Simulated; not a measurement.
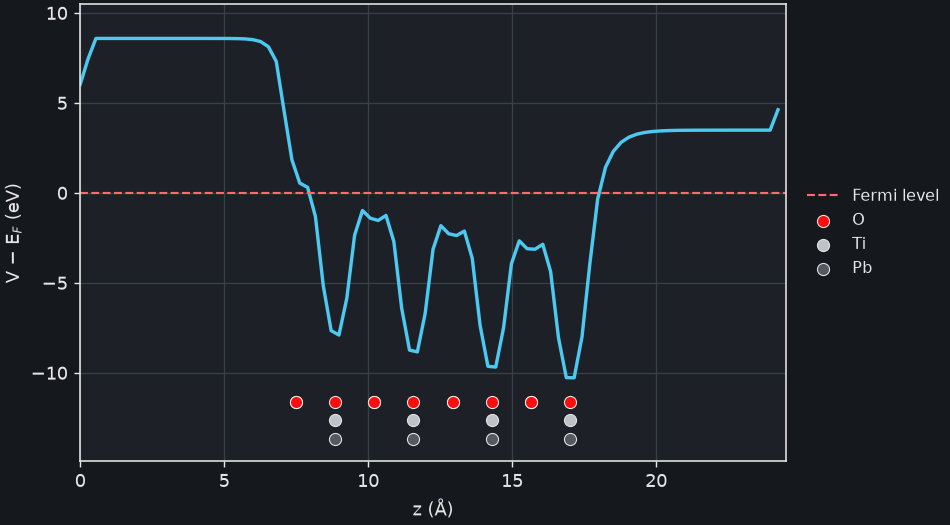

Plane-averaged electrostatic potential energy of an electron across the slab; circles at the bottom mark the heights of the atoms. System: a (110) slab cut from TiPbO3 (P4mm), unrelaxed, ended by TiPbO above and O below, 20 atoms in the cell. DFT PBE, scalar-relativistic, plane waves, PAW, no spin polarisation, 6×5×1 k mesh.

The work function is 3.49 eV at the right face and 8.59 eV at the left. The vacuum level is 5.10 eV higher at the left than at the right, so the slab carries a dipole along its normal; the ramp in the vacuum, at or near the edge of the plot, is the dipole correction that keeps each side flat. The outermost atoms are 9.5 Å apart, which leaves 15.0 Å of vacuum in a cell 24.5 Å high.

The atoms aren't at rest in this cell (largest force 2.9 eV/Å), so the relaxed material can differ. Spin-orbit coupling is left out, which matters for Pb.

Time and hardware: the PBE single point behind this (20 atoms in its input) took 27 s of wall time on 4 threads of Intel Xeon Platinum 8488C (Sapphire Rapids), with a peak memory of 2 GiB. The host was shared, and the program was a development build.
